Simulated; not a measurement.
**Single-point calculation, with input and output: InSb**

The run: single-point calculation of InSb (slab, 8 atoms in the cell). Method and program: DFT r2SCAN, scalar-relativistic, plane waves, PAW, no spin polarisation.

The structure derives from an entry of the Crystallography Open Database. It belongs to a series of runs on one base structure; here: repeats removed: 1. Figures and captions count atoms from 1; the log counts them from 0 in places.

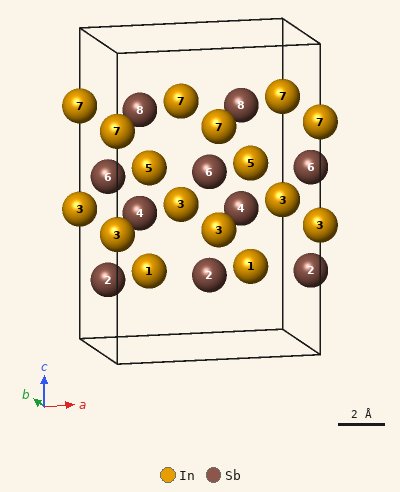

**Figure 1.** The input geometry (spheres-only view of the 2 × 1 repeat of the cell, with the vacuum cut short, seen slightly off an axis; atoms are numbered from 1 in the order of the input). An atom can appear more than once, as a periodic image.

**Results in brief**

| quantity | value |
| --- | --- |
| outcome | converged |
| electrons treated | 112 |
| free energy | −48442.9185 eV |
| vacuum level above the Fermi level, top face | 4.34 eV |
| vacuum level above the Fermi level, bottom face | 4.34 eV |
| Fermi energy | 0.400 eV |
| gap on the k-point mesh | 0.55 eV |
| vacuum level above the Fermi level (upper face) | 4.34 eV |
| largest force (length of the vector) | 1.075 eV/Å |
| hardware | 2 threads of AMD EPYC (Zen 5), 32 GiB of memory available, shared host |
| wall time | 47 s (CPU time 92 s) |
| peak memory | 2.2 GiB |

**Notes**

Warnings of the run: the exchange-correlation potential is rough where the density is thin.

**The input**
```yaml
crystal:
  lattice:
    - [4.6351943571, 0.0, 0.0]
    - [0.0, 6.555154724, 0.0]
    - [0.0, 0.0, 21.9527915356]
  atoms:
    - { symbol: In, position: [0.5, 0.5, 0.3416422002] }
    - { symbol: Sb, position: [0.0, 0.25, 0.3416422002] }
    - { symbol: In, position: [0.0, 0.0, 0.4472140667] }
    - { symbol: Sb, position: [0.5, 0.75, 0.4472140667] }
    - { symbol: In, position: [0.5, 0.5, 0.5527859333] }
    - { symbol: Sb, position: [0.0, 0.25, 0.5527859333] }
    - { symbol: In, position: [0.0, 0.0, 0.6583577998] }
    - { symbol: Sb, position: [0.5, 0.75, 0.6583577998] }
basis:
  ecutwfc: 500
kpoints:
  mp_grid: { grid: [8, 6, 1] }
hamiltonian:
  xc: r2scan
scf:
  occupations: { method: gaussian, width: 0.1 }
output:
  forces: true
  stress: true
  eigenvalues: true
  write_density: true
  write_potential: true
  elf: true
  volumetric_format: npy
efield:
  axis: 3
  dipole_correction: true
  ramp_width: 0.04
```

Run as:
```bash
dft run input.yaml --threads 2 --pin off --max-ram 5120MiB --backend cpu --events-out ev --progress --plain --runs-dir out
```

**Output**
```
Engine: dft, x86_64-unknown-linux-gnu
Pseudopotentials: kind: paw
Pseudopotential: In, paw, valence charge 13, recommended cutoff 500 eV (meta_gga), In.paw
Pseudopotential: Sb, paw, valence charge 15, recommended cutoff 500 eV (meta_gga), Sb.paw
Functional definition: r2SCAN
  parameter k0 = 0.174
  parameter k1 = 0.065
  parameter a1 = 4.9479
  exchange = r2scan_x(k0 = k0, k1 = k1, a1 = a1)
  correlation = r2scan_c
Crystal: 8 atoms, lattice volume = 667.023 Å³
Basis set: ecut = 500 eV, 16967 PW (Γ), exchange–correlation on 144×192×648 points (64 copies of the dense FFT grid, shifted against one another)
Bands: 68, of which v1, the nominal top of the filled ones, is band 56 counted from 1 (55 counted from 0)
Symmetry: 2 space group operations
k-points: 20 of 48 (time reversal used)
Non-local potential: In, projectors of the file, l = 0: 2, l = 1: 2, l = 2: 2, l = 3: 2
Non-local potential: Sb, projectors of the file, l = 0: 2, l = 1: 2, l = 2: 2, l = 3: 2
PAW form: soft (Blöchl's): semilocal exchange-correlation on the pseudo side does not see the compensation charge
PAW frozen core: In, regenerated for the run's functional (the file was generated under x = pbe(κ = 0.804, μ = 0.2195149727645171), c = pbe(β = 0.06672455060314922))
PAW frozen core: Sb, regenerated for the run's functional (the file was generated under x = pbe(κ = 0.804, μ = 0.2195149727645171), c = pbe(β = 0.06672455060314922))
PAW one-centre angular grid: In, 590 points (default); XC on 289 of its mesh's 2783 points in the sphere
PAW one-centre angular grid: Sb, 590 points (default); XC on 160 Gauss nodes
Initial density: superposition of atomic densities (neutral atoms: chi_scale 0, normalization atom), corrected by the library's trained network
Initial wavefunctions: pseudopotential atomic-orbital guess
Functional: x = r2scan, c = r2scan; τ floored in thin density (d = 2e-4 eV/Å³)
SCF iter   1: F=—  HF=-48442.901918 eV  |F-HF|=—  |Δ(HF+E_count)|=         —  Δρ=4.16e-3  dr2=1.25e-1  dr2_τ=1.97e-2  ethr=1.77e-3  p=0.000 e·Å  D=6.84e-14 V/Å  ΔV_dip=-0.00 eV  dr2_dipole=9.68e-10  V_vac-E_F(+/−)=4.41/4.41 eV  ⟨swp⟩=8.9  Hψ=6246  notcnv=0  defer=11
efield: sawtooth ramp at fractional position 0.9800 (placed from the atoms, in the widest stretch of the axis that holds none; the zero of the levels goes with the place), width 0.0400; the density the first Hamiltonian is built on has a dipole p = 0.000 e·Å; the dipole correction subtracts the counter field D = 6.84e-14 V/Å, which shifts the + side's vacuum level by -0.00 eV against the − side's; the planar-averaged density in the ramp window peaks in size at 3.3e-6 e/Å³
preconditioner: auto → Resta (q_TF=auto, 2.026 Å⁻¹)  ε∞=1.8  [insulator: Δε(μ)=0.580 eV  Ē_g=13.524 eV  σ=0.100 eV  W_gap=1.00  n_scr=108 (ndim 8)  ℏωp=12.2 eV  f_vac=0.543  D(μ)=0.00/eV (n_scr^D=0)  ε∞_Penn≈1.8  vacuum switching on, ρ_ref=1.3e-2 e/Å³]
SCF iter   2: F=—  HF=-48442.914030 eV  |F-HF|=—  |Δ(HF+E_count)|=   1.21e-2  Δρ=1.54e-3  dr2=1.55e-2  dr2_τ=6.66e-4  ethr=1.12e-4  p=0.000 e·Å  D=7.84e-6 V/Å  ΔV_dip=-0.00 eV  dr2_dipole=2.68e-8  V_vac-E_F(+/−)=4.40/4.40 eV  ⟨swp⟩=2.6  Hψ=2662  notcnv=0  defer=100
SCF iter   3: F=—  HF=-48442.917030 eV  |F-HF|=—  |Δ(HF+E_count)|=   3.00e-3  Δρ=7.41e-4  dr2=5.90e-3  dr2_τ=8.03e-5  ethr=1.39e-5  p=-0.000 e·Å  D=-3.19e-5 V/Å  ΔV_dip=0.00 eV  dr2_dipole=6.84e-7  V_vac-E_F(+/−)=4.35/4.35 eV  ⟨swp⟩=3.0  Hψ=2157  notcnv=0  defer=100
SCF iter   4: F=—  HF=-48442.918419 eV  |F-HF|=—  |Δ(HF+E_count)|=   1.39e-3  Δρ=3.02e-4  dr2=2.98e-3  dr2_τ=1.81e-5  ethr=5.26e-6  p=0.001 e·Å  D=1.97e-4 V/Å  ΔV_dip=-0.00 eV  dr2_dipole=2.76e-5  V_vac-E_F(+/−)=4.37/4.37 eV  ⟨swp⟩=2.0  Hψ=1458  notcnv=0  defer=100
SCF iter   5: F=—  HF=-48442.918306 eV  |F-HF|=—  |Δ(HF+E_count)|=   1.13e-4  Δρ=1.13e-4  dr2=6.43e-4  dr2_τ=3.33e-6  ethr=2.66e-6  p=-0.002 e·Å  D=-6.69e-4 V/Å  ΔV_dip=0.01 eV  dr2_dipole=3.18e-4  V_vac-E_F(+/−)=4.35/4.33 eV  ⟨swp⟩=2.0  Hψ=1428  notcnv=0  defer=100
SCF iter   6: F=—  HF=-48442.918541 eV  |F-HF|=—  |Δ(HF+E_count)|=   2.34e-4  Δρ=1.32e-4  dr2=2.92e-3  dr2_τ=2.61e-6  ethr=5.74e-7  p=0.006 e·Å  D=1.59e-3 V/Å  ΔV_dip=-0.03 eV  dr2_dipole=1.80e-3  V_vac-E_F(+/−)=4.32/4.36 eV  ⟨swp⟩=2.0  Hψ=1419  notcnv=0  defer=100  recentre
SCF iter   7: F=—  HF=-48442.918319 eV  |F-HF|=—  |Δ(HF+E_count)|=   2.21e-4  Δρ=4.11e-5  dr2=1.57e-5  dr2_τ=2.54e-7  ethr=5.74e-7  p=-0.000 e·Å  D=-7.09e-5 V/Å  ΔV_dip=0.00 eV  dr2_dipole=3.49e-6  V_vac-E_F(+/−)=4.34/4.34 eV  ⟨swp⟩=2.0  Hψ=1398  notcnv=0  defer=100
SCF iter   8: F=—  HF=-48442.918511 eV  |F-HF|=—  |Δ(HF+E_count)|=   1.91e-4  Δρ=9.04e-6  dr2=1.01e-6  dr2_τ=1.90e-8  ethr=1.40e-8  p=-0.000 e·Å  D=-2.87e-6 V/Å  ΔV_dip=0.00 eV  dr2_dipole=1.52e-8  V_vac-E_F(+/−)=4.34/4.34 eV  ⟨swp⟩=2.4  Hψ=2246  notcnv=0  defer=100
SCF iter   9: F=—  HF=-48442.918512 eV  |F-HF|=—  |Δ(HF+E_count)|=   1.06e-6  Δρ=3.67e-6  dr2=1.03e-7  dr2_τ=2.37e-9  ethr=9.02e-10  p=-0.000 e·Å  D=-1.72e-6 V/Å  ΔV_dip=0.00 eV  dr2_dipole=4.41e-10  V_vac-E_F(+/−)=4.34/4.34 eV  ⟨swp⟩=2.8  Hψ=2770  notcnv=0  defer=100
SCF iter  10: F=-48442.918512 eV  HF=-48442.918512 eV  |F-HF|=7.42e-10  |Δ(HF+E_count)|=   1.49e-7  Δρ=8.19e-7  dr2=8.21e-9  dr2_τ=4.71e-10  ethr=8.93e-11  p=0.000 e·Å  D=1.50e-6 V/Å  ΔV_dip=-0.00 eV  dr2_dipole=4.35e-10  V_vac-E_F(+/−)=4.34/4.34 eV  ⟨swp⟩=21.0  Hψ=11323  notcnv=0
SCF 1 converged in 10 iterations: F = -48442.918512 eV  dr2 = 8.21e-9
  greatest PAW one-centre occupation: 0.993 electrons in one spin orbital (limit 2), on the Sb atom at site 1 (counted from 0), in its partial waves of l = 2
```

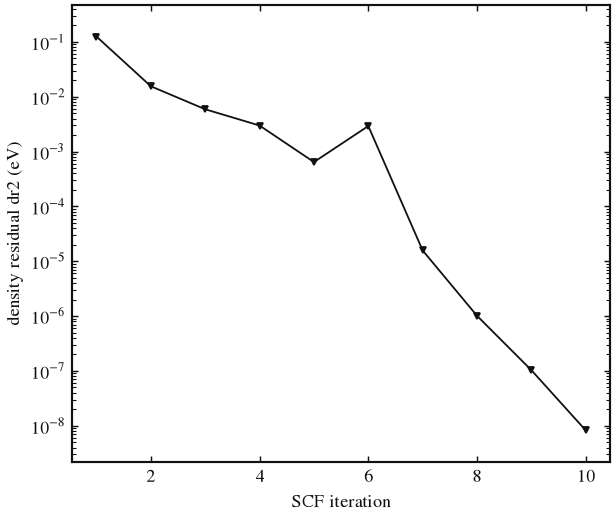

**Figure 2.** Convergence of the self-consistent field: density residual dr2 against the SCF iteration. The residual comes down, with one marked jump up, by a factor of about 5, at step 6.

```
WARN: The output density's exchange-correlation potential varies sharply where the density is thin. Do not read a vacuum level from v_tot or v_xc, or from such a field of the output density. On a cell that repeats whose density bears no net charge and no dipole along the vacuum's axis use v_es (v_loc + v_h of the components); under efield.dipole_correction with no amplitude use v_es + v_field, which holds any external_charges[].barrier, or the levels of the report's work_function block, which leave it out; under a non-zero efield.amplitude the vacuum is tilted and has no level; on a cell that repeats and bears such a dipole with no correction it is tilted too, and efield.dipole_correction with no amplitude gives each side of its ramp a level where efield: is served; in a cell that repeats whose density bears a net charge (total_charge, or a fill off its count) it is curved and has none; of a slab under crystal.periodic whose density bears no net charge use v_es, which has a level on each side, short of where the two are joined; of another it falls or rises all the way out and has none; of a slab beside external_charges read slab_vacuum_level instead, which it has where they leave it neutral. The grid or the basis barely resolves most such structure, and the values can differ between equally converged runs; as a rule a tighter scf.convergence.dr2_threshold does not remove it. Where the density itself ripples (under the LDA too) a higher basis.ecutwfc lessens it. The files hold the spikes' plane waves up to the density's cutoff. Files: v_tot_of_output_density and the like, and their columns of v_z.tsv (output.write_potential); v_xc_of_output_density and the like, and their columns of v_comp_z.tsv (output.write_potential_components). Measured: with its Gaussian average of σ = 0.25 Å subtracted twice, the exchange-correlation potential is over 0.1 eV at 4984 of the grid points where the equally averaged density (valence and model cores) is under 1e-3 e/Å³, and 1.00 eV at the most among them, at an averaged density of 9.9e-4 e/Å³. The input density's (outcome.potential() and, of a run that writes arrays, v_tot and v_xc) is over 0.1 eV, so measured, at 2940 points of its own thin density, 1.01 eV at the most. See output.write_potential in the manual, Limitations
SCF converged after 10 iterations
Free energy (F): -48442.918512 eV
Harris-Foulkes:  -48442.918512 eV  (|F-HF|=7.42e-10)
Internal energy: -48442.918509 eV  (E = F + TS)
E sigma→0 (E₀):  -48442.918511 eV
Entropy (-TS):   -0.000003 eV (-0.000 meV/atom)
Fermi energy:    0.400415 eV
Dipole field:    D = -0.000014 V/Å  (p = -0.000051 e·Å, saw-weighted, corrected)
Work function:   Φ+ = 4.3379 eV   Φ− = 4.3376 eV
Levels:          The Fermi level and band energies are counted from a zero that moves with the ramp; work functions are not
--- Per-component energies (eV) ---
  E_band       = -1877.267593
  E_kinetic    = 1790.084760
  E_local      = -60293.650751  (includes V_loc(G=0)·N_el)
  E_nonlocal   = 2922.996153
  E_hartree    = 28877.988827
  E_xc         = -1308.236532
  E_vxc        = -832.222038  (∫ρ·V_xc dr)
  E_paw        = -35145.049566  (= ΣΔE_a)
  E_vpaw       = -3278.844249  (= ΣTr[D̂ρ^β])
  E_aug_tail   = 0.000028  (compensation charges beyond the density's cutoff)
  E_vtau       = 58.393313  (kinetic-family band-sum trace: ∫τ·v_τ [+ j·A + Jᵃ·Aᵃ] dr)
  E_efield     = 0.000000  (sawtooth field / dipole correction)
  E_vefield    = 0.000000  (∫n·V_field dr)
  E_ewald      = 14707.062240
  E_core_change = 5.886331  (= ΣΔE_core)
  E_smearing   = -0.000003  (= −TS)
  E_closure    = -0.000000  (closes the sum)
  Σ components = -48442.918512   (vs F -48442.918512, Δ=0.00e0)
--- Forces (eV/Å), atoms counted from 1 ---
  atom   1  In     0.00000000    -0.58896889     0.89987684
  atom   2  Sb     0.00000000     0.04680180    -0.88389175
  atom   3  In     0.00000000     0.06739694    -0.00093553
  atom   4  Sb     0.00000000     0.47476861    -0.40006829
  atom   5  In     0.00000000     0.06739011     0.00093215
  atom   6  Sb     0.00000000     0.47477089     0.40006998
  atom   7  In     0.00000000    -0.58895913    -0.89988010
  atom   8  Sb     0.00000000     0.04681063     0.88389829
  max |Σ_I F_I| component: 1.10e-5 eV/Å
--- Stress (GPa, compression-positive) ---
       -0.372622       0.000000       0.000000
        0.000000      -0.327312      -0.000002
        0.000000      -0.000002       0.196523
  P = ⅓ Tr σ = -0.1678 GPa (-1.678 kbar)
--- Band table (eV; the first three rows and the last of 20) ---
  k-point 0: bands = ["-29.0811", "-29.0802", "-29.0747", "-29.0737", "-29.0643", "-29.0640", "-29.0579", "-29.0578", "-29.0470", "-29.0467", "-28.6833", "-28.6833", "-28.6775", "-28.6775", "-28.5848", "-28.5848", "-28.5711", "-28.5711", "-28.5467", "-28.5467", "-14.9947", "-14.9945", "-14.9936", "-14.9896", "-14.9367", "-14.9366", "-14.8971", "-14.8676", "-14.8604", "-14.8400", "-14.8379", "-14.8349", "-14.8328", "-14.8270", "-14.8108", "-14.7900", "-14.7647", "-14.7590", "-14.7585", "-14.7488", "-10.3717", "-9.5524", "-8.7277", "-8.5907", "-5.5186", "-4.8615", "-3.3716", "-2.4368", "-2.2069", "-1.7385", "-1.3886", "-1.0271", "-0.8905", "-0.2618", "-0.1981", "0.1395", "0.7269", "1.4994", "2.0798", "2.3762", "2.8356", "2.8556", "3.2501", "3.7685", "4.3801", "4.4785", "4.6471", "4.6780"]
  k-point 1: bands = ["-29.0810", "-29.0803", "-29.0746", "-29.0737", "-29.0643", "-29.0640", "-29.0579", "-29.0578", "-29.0469", "-29.0467", "-28.6833", "-28.6833", "-28.6775", "-28.6775", "-28.5848", "-28.5848", "-28.5711", "-28.5711", "-28.5467", "-28.5467", "-14.9954", "-14.9950", "-14.9920", "-14.9889", "-14.9367", "-14.9366", "-14.8950", "-14.8682", "-14.8586", "-14.8425", "-14.8372", "-14.8349", "-14.8341", "-14.8288", "-14.8104", "-14.7922", "-14.7637", "-14.7590", "-14.7577", "-14.7493", "-10.2936", "-9.5101", "-8.7754", "-8.7738", "-5.2700", "-4.9022", "-3.6772", "-2.1926", "-1.9506", "-1.8736", "-1.6518", "-0.9799", "-0.5591", "-0.3085", "-0.0649", "-0.0549", "0.8462", "1.1971", "2.1463", "2.2466", "2.6316", "2.7974", "3.4511", "4.0197", "4.2763", "4.4905", "4.6352", "4.7009"]
  k-point 2: bands = ["-29.0809", "-29.0804", "-29.0744", "-29.0739", "-29.0642", "-29.0640", "-29.0579", "-29.0579", "-29.0469", "-29.0468", "-28.6833", "-28.6833", "-28.6775", "-28.6775", "-28.5848", "-28.5848", "-28.5711", "-28.5711", "-28.5467", "-28.5467", "-14.9959", "-14.9958", "-14.9896", "-14.9879", "-14.9368", "-14.9367", "-14.8889", "-14.8717", "-14.8538", "-14.8465", "-14.8370", "-14.8358", "-14.8348", "-14.8336", "-14.8084", "-14.7977", "-14.7618", "-14.7592", "-14.7557", "-14.7507", "-10.0673", "-9.4513", "-9.1127", "-8.9095", "-4.9078", "-4.7699", "-4.0432", "-2.8046", "-1.6074", "-1.4008", "-1.3315", "-0.8632", "-0.4787", "-0.4388", "-0.2544", "0.0189", "0.7527", "0.8334", "2.0595", "2.2387", "2.5267", "2.7819", "3.7423", "3.8986", "4.6006", "4.6257", "4.6620", "4.9458"]
  k-point 19: bands = ["-29.0797", "-29.0797", "-29.0739", "-29.0739", "-29.0647", "-29.0647", "-29.0584", "-29.0584", "-29.0459", "-29.0459", "-28.6820", "-28.6820", "-28.6781", "-28.6781", "-28.5845", "-28.5845", "-28.5716", "-28.5716", "-28.5461", "-28.5461", "-14.9918", "-14.9918", "-14.9734", "-14.9734", "-14.9686", "-14.9686", "-14.8765", "-14.8765", "-14.8515", "-14.8515", "-14.8309", "-14.8309", "-14.8240", "-14.8239", "-14.8106", "-14.8106", "-14.7678", "-14.7677", "-14.7421", "-14.7420", "-9.1012", "-9.1012", "-8.3862", "-8.3862", "-5.3574", "-5.3574", "-5.1780", "-5.1780", "-2.2575", "-2.2575", "-1.9924", "-1.9924", "-1.0775", "-1.0775", "-0.4987", "-0.4987", "0.8303", "0.8303", "2.7941", "2.7941", "3.9216", "3.9216", "4.3679", "4.3679", "4.7020", "4.7020", "5.3958", "5.3958"]
```

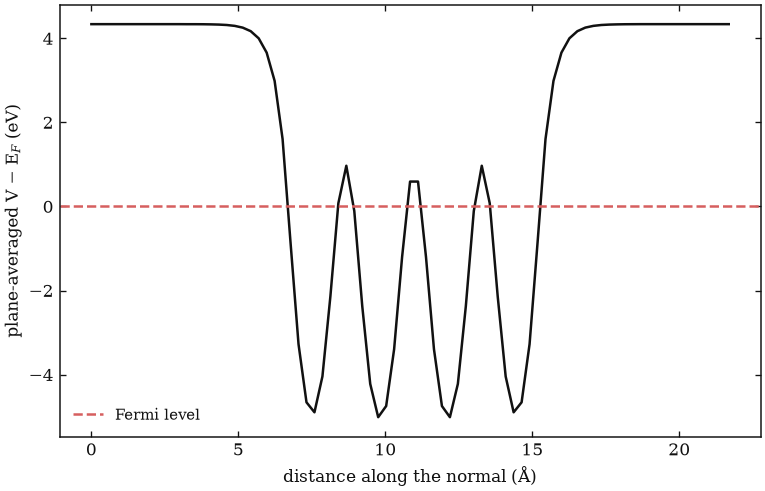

**Figure 3.** Plane average of the electrostatic potential energy of an electron across the cell, from the Fermi level. The vacuum level lies 4.34 eV above the Fermi level.

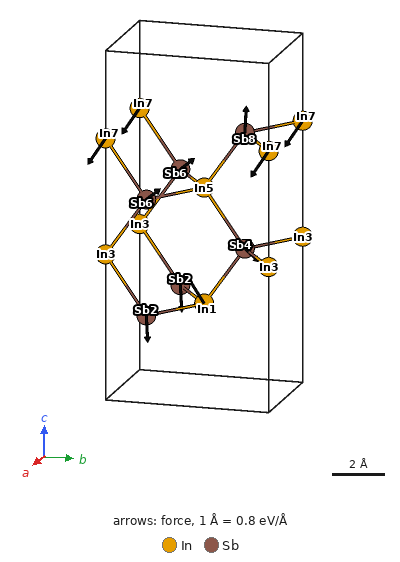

**Figure 4.** Forces on the atoms as black arrows (ball-and-stick view of the cell of the calculation, with the vacuum cut short, seen slightly off an axis; atoms are numbered from 1 in the order of the input); the smallest are left out. The largest act on In1, In7 (1.08 eV/Å); Sb2, Sb8 (0.89 eV/Å); Sb4, Sb6 (0.62 eV/Å). The geometry is not a stationary point of this energy.

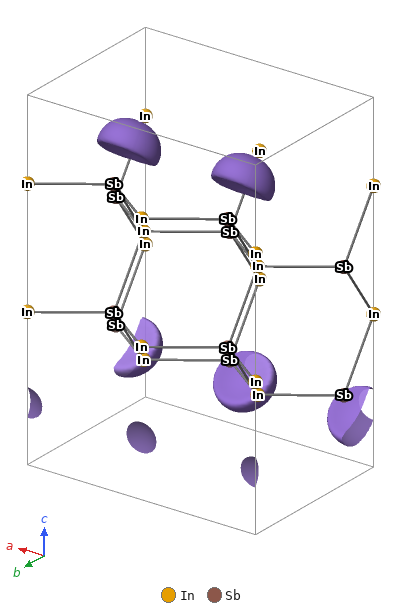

**Figure 5.** Isosurface of the electron localisation function at 0.75 (purple), seen at an oblique angle. Core shells and regions of very low density are left out. Sticks mark near contacts. Along the contacts the grid gives the following. In–Sb (2.84 Å): the ELF is about 0.60 at the midpoint. The fields are those of the smooth PAW valence density.

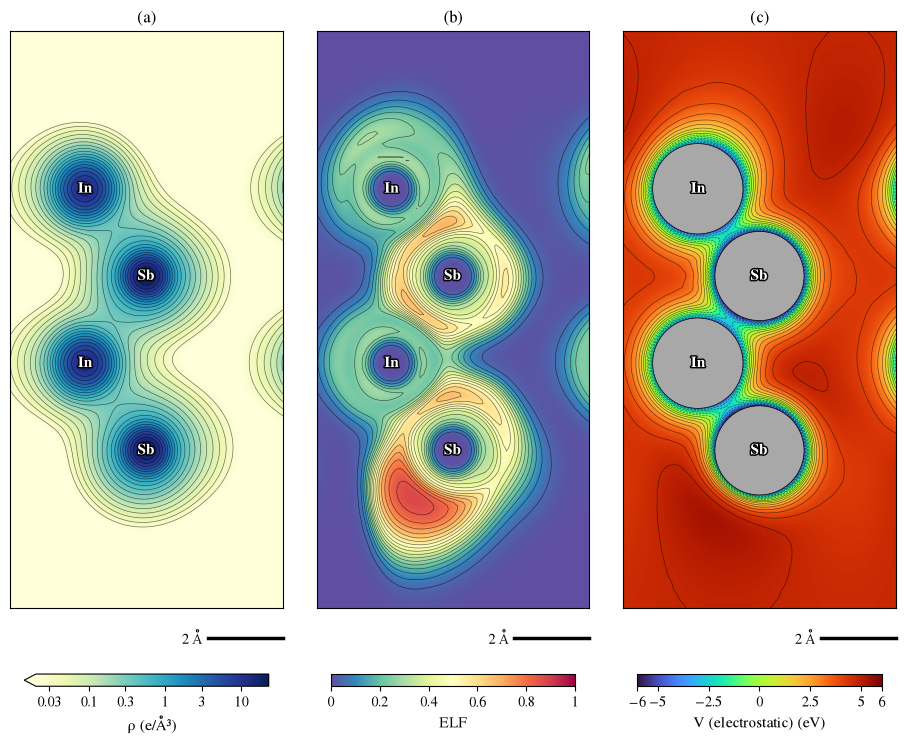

**Figure 6.** (a) valence pseudo-density; (b) ELF; (c) electrostatic potential energy of an electron on the (100) plane of the calculation cell, a cut from vacuum to vacuum. Grey discs, where drawn, cover atomic cores. The section cuts through Sb and In sites. In–Sb (2.84 Å): the density is about 0.33 e/Å³ at the midpoint; the ELF is about 0.60 at the midpoint. The density dies away to nearly zero in the vacuum.
